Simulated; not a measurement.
**Run report: AlGaAs$_{2}$, GW calculation**

- system: AlGaAs$_{2}$ (R3m, 4 atoms in the cell)
- method: G0W0 on r2SCAN, plane waves, PAW, no spin polarisation

The structure derives from a Materials Project entry. The geometry comes from this level: r2SCAN. It belongs to a series of runs on one base structure; here: bands and screening cutoff. Figures and captions count atoms from 1; the log counts them from 0 in places.

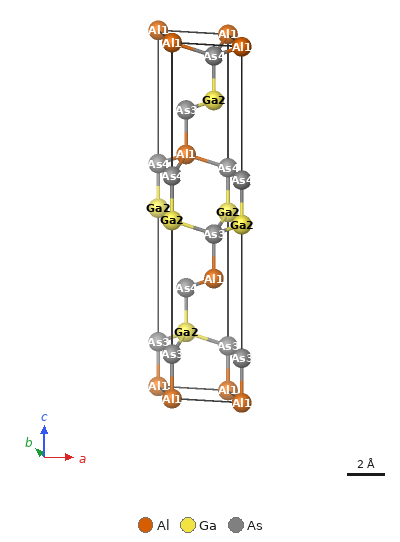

*The structure (ball-and-stick view of the cell 3 times as large as that of the calculation, set on its symmetry axes, seen slightly off an axis; atoms are numbered from 1 in the order of the input).*

Near neighbours in the crystal (not all of them lie inside the picture): Al has 4 As at 2.45 to 2.46 Å; Ga has 4 As at 2.46 Å; As has 1 Al at 2.46 Å and 3 Ga at 2.46 Å; As has 3 Al at 2.45 Å and 1 Ga at 2.46 Å.

**Summary**

| quantity | value |
| --- | --- |
| outcome | converged |
| space group (tolerance 0.01 Å) | R3m (160) |
| electrons treated | 46 |
| free energy | −14061.8591 eV |
| Fermi energy | 6.967 eV |
| gap on the k-point mesh | 1.34 eV |
| quasiparticle gap on the mesh | 1.92 eV |
| hardware | 2 threads of Arm Neoverse V1, 24 GiB of memory available, shared host |
| wall time | 11 min (CPU time 22 min) |
| peak memory | 1.6 GiB |

**Notes**

The GW levels are not extrapolated in basis or mesh.

**The input**
```yaml
crystal:
  lattice:
    - [2.0065680416, 1.1584925988, 6.5461903534]
    - [-2.0065680416, 1.1584925988, 6.5461903534]
    - [0.0, -2.316985198, 6.5461903534]
  atoms:
    - { symbol: Al, position: [0.9996710076, 0.9996710076, 0.9996710076] }
    - { symbol: Ga, position: [0.5001871399, 0.5001871399, 0.5001871399] }
    - { symbol: As, position: [0.1248638769, 0.1248638769, 0.1248638769] }
    - { symbol: As, position: [0.6252789755, 0.6252789755, 0.6252789755] }
kpoints:
  mp_grid: { grid: [4, 4, 4] }
hamiltonian:
  xc: r2scan
scf:
  occupations: { method: fixed }
gw:
  n_empty_bands: 343
  ecut_chi: 140
  qp_bands: [v2, c2]
  qp_kpoints: band_edges
  screening: { model: contour_deformation }
```

Command:
```bash
dft run input.yaml --threads 2 --pin off --max-ram 3686MiB --backend cpu --events-out ev --progress --plain --runs-dir out
```

**Log**
```
Engine: dft, aarch64-unknown-linux-gnu
Pseudopotentials: kind: paw
Pseudopotential: Al, paw, valence charge 3, recommended cutoff 500 eV (meta_gga), Al.paw
Pseudopotential: Ga, paw, valence charge 13, recommended cutoff 500 eV (meta_gga), Ga.paw
Pseudopotential: As, paw, valence charge 15, recommended cutoff 500 eV (meta_gga), As.paw
Functional definition: r2SCAN
  parameter k0 = 0.174
  parameter k1 = 0.065
  parameter a1 = 4.9479
  exchange = r2scan_x(k0 = k0, k1 = k1, a1 = a1)
  correlation = r2scan_c
Crystal: 4 atoms, lattice volume = 91.303 Å³
Basis set: ecut = 500 eV, 2345 PW (Γ), exchange–correlation on 216×216×216 points (64 copies of the dense FFT grid, shifted against one another)
Bands: 28, of which v1, the nominal top of the filled ones, is band 23 counted from 1 (22 counted from 0)
Symmetry: 6 space group operations
Space group: R3m (ITA 160), of the structure as read, at distance tolerance 4.5e-5 Å
k-points: 13 of 64 (time reversal used)
Non-local potential: Al, projectors of the file, l = 0: 2, l = 1: 2, l = 2: 1
Non-local potential: Ga, projectors of the file, l = 0: 2, l = 1: 2, l = 2: 3, l = 3: 1
Non-local potential: As, projectors of the file, l = 0: 2, l = 1: 2, l = 2: 3, l = 3: 1
PAW form: soft (Blöchl's): semilocal exchange-correlation on the pseudo side does not see the compensation charge
PAW frozen core: Al, regenerated for the run's functional (the file was generated under x = pbe(κ = 0.804, μ = 0.2195149727645171), c = pbe(β = 0.06672455060314922))
PAW frozen core: Ga, regenerated for the run's functional (the file was generated under x = pbe(κ = 0.804, μ = 0.2195149727645171), c = pbe(β = 0.06672455060314922))
PAW frozen core: As, regenerated for the run's functional (the file was generated under x = pbe(κ = 0.804, μ = 0.2195149727645171), c = pbe(β = 0.06672455060314922))
PAW one-centre angular grid: Al, 302 points (default); XC on 160 Gauss nodes
PAW one-centre angular grid: Ga, 590 points (default); XC on 160 Gauss nodes
PAW one-centre angular grid: As, 590 points (default); XC on 160 Gauss nodes
Initial density: superposition of atomic densities (neutral atoms: chi_scale 0, normalization atom), corrected by the library's trained network
Initial wavefunctions: pseudopotential atomic-orbital guess
Functional: x = r2scan, c = r2scan; τ floored in thin density (d = 2e-4 eV/Å³)
SCF iter   1: F=—  HF=-14061.828942 eV  |F-HF|=—  |Δ(HF+E_count)|=         —  Δρ=6.66e-3  dr2=3.03e-2  dr2_τ=1.38e-2  ethr=1.77e-3  ⟨swp⟩=5.0  Hψ=1323  notcnv=0  defer=39
preconditioner: auto → Resta (q_TF=auto, 2.434 Å⁻¹)  ε∞=3.2  [insulator: Δε(μ)=1.263 eV  Ē_g=13.368 eV  n_scr=28 (ndim 8)  ℏωp=19.8 eV  f_vac=0.039  ε∞_Penn≈3.2]
SCF iter   2: F=—  HF=-14061.859822 eV  |F-HF|=—  |Δ(HF+E_count)|=   3.09e-2  Δρ=2.43e-3  dr2=6.12e-3  dr2_τ=6.91e-5  ethr=6.59e-5  ⟨swp⟩=2.8  Hψ=809  notcnv=0  defer=39
SCF iter   3: F=—  HF=-14061.859163 eV  |F-HF|=—  |Δ(HF+E_count)|=   6.59e-4  Δρ=1.70e-3  dr2=2.13e-3  dr2_τ=1.67e-5  ethr=1.33e-5  ⟨swp⟩=2.0  Hψ=546  notcnv=0  defer=39
SCF iter   4: F=—  HF=-14061.859124 eV  |F-HF|=—  |Δ(HF+E_count)|=   3.88e-5  Δρ=2.79e-4  dr2=5.40e-5  dr2_τ=1.95e-6  ethr=4.63e-6  ⟨swp⟩=2.1  Hψ=547  notcnv=0  defer=39
SCF iter   5: F=—  HF=-14061.859105 eV  |F-HF|=—  |Δ(HF+E_count)|=   1.97e-5  Δρ=1.39e-4  dr2=1.44e-5  dr2_τ=2.79e-7  ethr=1.17e-7  ⟨swp⟩=2.0  Hψ=654  notcnv=0  defer=35
SCF iter   6: F=—  HF=-14061.859111 eV  |F-HF|=—  |Δ(HF+E_count)|=   6.14e-6  Δρ=3.97e-5  dr2=2.13e-6  dr2_τ=2.17e-8  ethr=3.14e-8  ⟨swp⟩=2.2  Hψ=505  notcnv=0  defer=35
SCF iter   7: F=—  HF=-14061.859111 eV  |F-HF|=—  |Δ(HF+E_count)|=   8.28e-7  Δρ=1.09e-5  dr2=1.81e-7  dr2_τ=7.46e-10  ethr=4.62e-9  ⟨swp⟩=2.0  Hψ=432  notcnv=0  defer=35
SCF iter   8: F=-14061.859112 eV  HF=-14061.859112 eV  |F-HF|=2.26e-9  |Δ(HF+E_count)|=   7.03e-8  Δρ=2.98e-6  dr2=1.05e-8  dr2_τ=1.38e-10  ethr=2.17e-10  ⟨swp⟩=8.5  Hψ=1590  notcnv=0
SCF 1 converged in 8 iterations: F = -14061.859112 eV  dr2 = 1.05e-8
  greatest PAW one-centre occupation: 0.999 electrons in one spin orbital (limit 2), on the As atom at site 2 (counted from 0), in its partial waves of l = 2
NSCF: frozen V_eff on 13 k-points
G₀W₀ screening: q 1/13
G₀W₀ screening: q 2/13 (q-point 5)
G₀W₀ screening: q 3/13 (q-point 2)
G₀W₀ screening: q 4/13
G₀W₀ screening: q 5/13 (q-point 6)
G₀W₀ screening: q 6/13 (q-point 9)
G₀W₀ screening: q 7/13 (q-point 10)
G₀W₀ screening: q 8/13 (q-point 11)
G₀W₀ screening: q 9/13 (q-point 12)
G₀W₀ screening: q 10/13 (q-point 3)
G₀W₀ screening: q 11/13 (q-point 7)
G₀W₀ screening: q 12/13 (q-point 8)
G₀W₀ screening: q 13/13
G₀W₀ self-energy: k 1/7
G₀W₀ self-energy: k 2/7
G₀W₀ self-energy: k 3/7
G₀W₀ self-energy: k 4/7
G₀W₀ self-energy: k 5/7
G₀W₀ self-energy: k 6/7
G₀W₀ self-energy: k 7/7
NSCF: frozen V_eff on 1 k-points
NSCF: frozen V_eff on 1 k-points
NSCF: frozen V_eff on 1 k-points
SCF converged after 8 iterations
Free energy (F): -14061.859112 eV
Harris-Foulkes:  -14061.859112 eV  (|F-HF|=2.26e-9)
Internal energy: -14061.859112 eV  (E = F + TS)
E sigma→0 (E₀):  -14061.859112 eV
Fermi energy:    6.967270 eV
--- Per-component energies (eV) ---
  E_band       = -617.951995
  E_kinetic    = 345.620260
  E_local      = -6404.830599  (includes V_loc(G=0)·N_el)
  E_nonlocal   = -902.734351
  E_hartree    = 3290.542773
  E_xc         = -247.703794
  E_vxc        = -259.376158  (∫ρ·V_xc dr)
  E_paw        = -6173.840509  (= ΣΔE_a)
  E_vpaw       = 9.264230  (= ΣTr[D̂ρ^β])
  E_aug_tail   = -0.000050  (compensation charges beyond the density's cutoff)
  E_vtau       = 13.019520  (kinetic-family band-sum trace: ∫τ·v_τ [+ j·A + Jᵃ·Aᵃ] dr)
  E_ewald      = -3965.284848
  E_core_change = -3.627993  (= ΣΔE_core)
  E_smearing   = -0.000000  (= −TS)
  E_closure    = -0.000000  (closes the sum)
  Σ components = -14061.859112   (vs F -14061.859112, Δ=0.00e0)
--- Band table (eV; the first three rows and the last of 13) ---
  k-point 0: bands = ["-28.4611", "-28.4611", "-28.4485", "-28.4417", "-28.4417", "-28.3253", "-28.3096", "-28.3096", "-28.2868", "-28.2868", "-8.1074", "-8.0488", "-8.0488", "-7.9788", "-7.9788", "-5.7580", "-4.0871", "0.7387", "5.9173", "5.9173", "6.9525", "6.9673", "6.9673", "8.3040", "9.4153", "11.3167", "11.3167", "11.3268"]
  k-point 1: bands = ["-28.4612", "-28.4604", "-28.4481", "-28.4419", "-28.4416", "-28.3249", "-28.3099", "-28.3096", "-28.2868", "-28.2860", "-8.1141", "-8.0599", "-8.0359", "-7.9854", "-7.9761", "-5.1384", "-3.7451", "1.0711", "3.4899", "3.7582", "5.3566", "5.9311", "5.9663", "9.8415", "10.3802", "11.1514", "12.9194", "12.9207"]
  k-point 2: bands = ["-28.4613", "-28.4597", "-28.4476", "-28.4421", "-28.4415", "-28.3245", "-28.3102", "-28.3096", "-28.2868", "-28.2852", "-8.1334", "-8.0564", "-8.0259", "-7.9913", "-7.9702", "-3.9112", "-3.7476", "0.7938", "1.6234", "3.8445", "4.0408", "5.0276", "5.1388", "9.6031", "9.7874", "12.2541", "12.4200", "13.5366"]
  k-point 12: bands = ["-28.4611", "-28.4611", "-28.4485", "-28.4417", "-28.4417", "-28.3253", "-28.3096", "-28.3096", "-28.2868", "-28.2868", "-8.1093", "-8.0488", "-8.0488", "-7.9788", "-7.9788", "-5.2391", "-4.9340", "2.8642", "3.5040", "6.1961", "6.1961", "6.5204", "6.5204", "8.9909", "9.8026", "12.0075", "12.0075", "12.1649"]
--- G₀W₀: contour deformation, 7 samples at zero and on the imaginary axis and 1 off it, 64 q-points, 343 empty bands' worth ---
  eigenvalues of the whole cell's RPA ε∞ on this k-mesh (on a slab, of 1 + 4πα/V) = 11.2426, 15.1900, 15.1900; static W/v taken at q = 0 is 0.065585
  gw.qp_kpoints: band_edges: 7 of 13 stored k-points solved, in 1 pass; an edge of the gap read off the rows below is read off those points alone
    valence top: of the k-points left out ik 10 came nearest to being solved in a further pass, in band 23 (counted from 1, as in the quasiparticle table): it holds the edge there only if its correction is more favourable than any solved in that band by at least 0.618 eV; those differ by 0.052 eV
    conduction bottom: of the k-points left out ik 9 came nearest to being solved in a further pass, in band 24 (counted from 1, as in the quasiparticle table): it holds the edge there only if its correction is more favourable than any solved in that band by at least 0.605 eV; those differ by 0.159 eV
    ik  band        ε_KS         Σx   Σc(E_QP)       V_xc       Z   E_QP_lin       E_QP  E_QP is
     0    22      6.9673   -16.5921     1.2159   -14.9648  0.7762     6.5533     6.5559  root
     0    23      6.9673   -16.5921     1.2159   -14.9648  0.7762     6.5533     6.5559  root
     0    24      8.3040   -10.4998    -3.8342   -14.5058  0.7885     8.4762     8.4758  root
     0    25      9.4153    -8.5362    -3.9749   -12.5580  0.7866     9.4623     9.4623  root
     2    22      5.0276   -15.6985     1.8286   -13.3901  0.7587     4.5429     4.5479  root
     2    23      5.1388   -15.8655     1.7812   -13.6321  0.7589     4.6824     4.6867  root
     2    24      9.6031    -6.7661    -3.9256   -10.7042  0.7877     9.6156     9.6156  root
     2    25      9.7874    -6.8599    -3.9477   -10.7967  0.7866     9.7765     9.7765  root
     3    22      6.3676   -16.2098     1.3479   -14.4327  0.7724     5.9353     5.9384  root
     3    23      6.3740   -15.9528     1.1749   -14.3739  0.7744     5.9673     5.9699  root
     3    24      9.2342    -8.8663    -3.8626   -12.8402  0.7875     9.3458     9.3456  root
     3    25      9.8575    -6.6565    -3.9426   -10.5838  0.7868     9.8421     9.8421  root
     6    22      5.9487   -16.1520     1.5043   -14.2021  0.7687     5.4996     5.5032  root
     6    23      5.9529   -15.9093     1.3338   -14.1578  0.7708     5.5323     5.5352  root
     6    24      8.6145    -8.0710    -3.6483   -11.7708  0.7921     8.6661     8.6661  root
     6    25      8.7744    -6.6488    -3.7167   -10.3183  0.7942     8.7272     8.7272  root
     7    22      6.7797   -16.4891     1.2623   -14.8153  0.7747     6.3655     6.3682  root
     7    23      6.7797   -16.4891     1.2623   -14.8153  0.7747     6.3655     6.3682  root
     7    24      8.7902    -9.6235    -3.9020   -13.6726  0.7860     8.9376     8.9373  root
     7    25      9.8494    -8.4926    -4.0764   -12.6464  0.7818     9.9268     9.9267  root
    11    22      5.0655   -15.5823     1.6765   -13.4592  0.7604     4.6147     4.6188  root
    11    23      5.1248   -15.6440     1.6415   -13.5560  0.7617     4.6744     4.6783  root
    11    24      9.4269    -7.2590    -3.7723   -11.0523  0.7903     9.4478     9.4478  root
    11    25      9.9528    -6.5735    -3.8449   -10.3752  0.7900     9.9096     9.9096  root
    12    22      6.5204   -16.5170     1.3356   -14.7809  0.7722     6.1172     6.1199  root
    12    23      6.5204   -16.5170     1.3356   -14.7809  0.7722     6.1172     6.1199  root
    12    24      8.9909    -9.4726    -4.0221   -13.6625  0.7849     9.1590     9.1586  root
    12    25      9.8026    -7.7009    -4.0558   -11.8094  0.7831     9.8554     9.8554  root
```

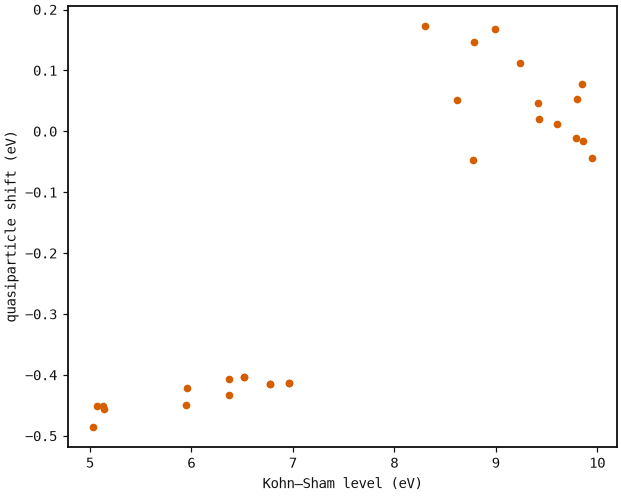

*Quasiparticle corrections (linearised) against the Kohn–Sham levels, for the bands and k-points computed.*

On this mesh the gap goes from 1.34 to 1.92 eV.
